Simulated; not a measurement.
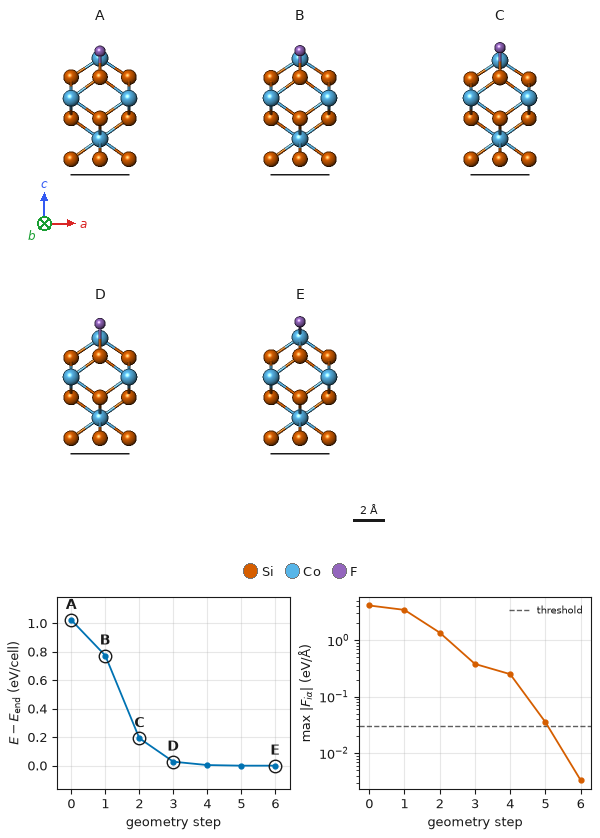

Frames of a constrained relaxation of a slab of composition Co₃Si₆F (cut from the Fm-3m phase), marked on the history of the run. A ball-and-stick model of the 1 × 2 repeat of the cell, outlined in the plane, without the vacuum, seen along the b axis.

Case: F put at a top Si site. The slab is the (1 0 0) face of CoSi2 with F on it. 5 atoms are held fixed.

Computed with an electronic-structure code, DFT PBEsol, scalar-relativistic, plane waves, PAW.

The input:
```yaml
crystal:
  lattice:
    - [3.7565103743, 0.0, 0.0]
    - [0.0, 3.7565103743, 0.0]
    - [0.0, 0.0, 25.6406348981]
  atoms:
    - { symbol: Si, position: [0.5, 0.0, 0.3315050518] }
    - { symbol: Si, position: [0.0, 0.5, 0.3315050518] }
    - { symbol: Co, position: [0.5, 0.5, 0.3833027934] }
    - { symbol: Si, position: [0.0, 0.5, 0.4351005349] }
    - { symbol: Si, position: [0.5, 0.0, 0.4351005349] }
    - { symbol: Co, position: [0.0, 0.0, 0.4860703684] }
    - { symbol: Si, position: [0.5, 0.0, 0.5396633437] }
    - { symbol: Si, position: [0.0, 0.5, 0.5396633437] }
    - { symbol: Co, position: [0.5, 0.5, 0.5874255868] }
    - { symbol: F, position: [0.5, 0.0, 0.6053658602] }
basis:
  ecutwfc: 420
kpoints:
  mp_grid: { grid: [8, 8, 1] }
hamiltonian:
  xc: pbesol
scf:
  occupations: { method: gaussian, width: 0.1 }
output:
  forces: true
  eigenvalues: true
  write_density: true
  write_potential: true
  elf: true
  volumetric_format: npy
relax:
  adjacent_minimum: "off"
  f_tol: 0.03
  max_steps: 70
  constraints: [{ sites: [0, 1, 2, 3, 4] }]
efield:
  axis: 3
  dipole_correction: true
  ramp_width: 0.04
```

Launched with:
```bash
dft run input.yaml --threads 2 --pin off --max-ram 5120MiB --backend cpu --events-out ev --progress --plain --runs-dir out
```

### Describe the path.

F10 moves most: 0.55 Å along the normal (+c). Largest moves by element: F 0.55 Å, Si 0.06 Å, Co 0.01 Å. The cell doesn't change. Among the contacts that change: Si7–F10 1.685 → 2.225 Å, Co9–F10 1.934 → 2.133 Å, Si4–Si8 2.681 → 2.622 Å, Co6–Si8 2.327 → 2.287 Å. Near contacts open, among them: Si7–F10 (1.68 → 2.22 Å). Bond angles that change, for instance: F10–Co9–F10 152.5° → 123.4°, Co9–F10–Co9 152.5° → 123.4°, Si7–Co9–F10 160.7° → 175.4°. After 6 geometry steps the energy has fallen by 1.023 eV per cell of the calculation. Largest force component left free by the constraints: 4.2 eV/Å at the start, 0.0033 eV/Å at the end. From step 0 to 1: Si8 moves most (0.04 Å), energy −0.250 eV per cell of the calculation. From step 1 to 2: F10 moves most (0.19 Å), energy −0.580 eV per cell of the calculation. From step 2 to 3: F10 moves most (0.20 Å), energy −0.165 eV per cell of the calculation. From step 3 to 6: F10 moves most (0.12 Å), energy −27.9 meV per cell of the calculation.

Limits of the set-up: the periodic images lie only 3.8 Å apart, so the values are limited by the cell's size; an element that often carries a moment was run without spin polarisation.

A run of the PBEsol relaxation behind this (10 atoms in its input) took 1.7 min of wall time on 2 threads of Intel Xeon 6975P-C (Granite Rapids), with a peak memory of 0.85 GiB. The host was shared, so the time is rough. The program was a development build.
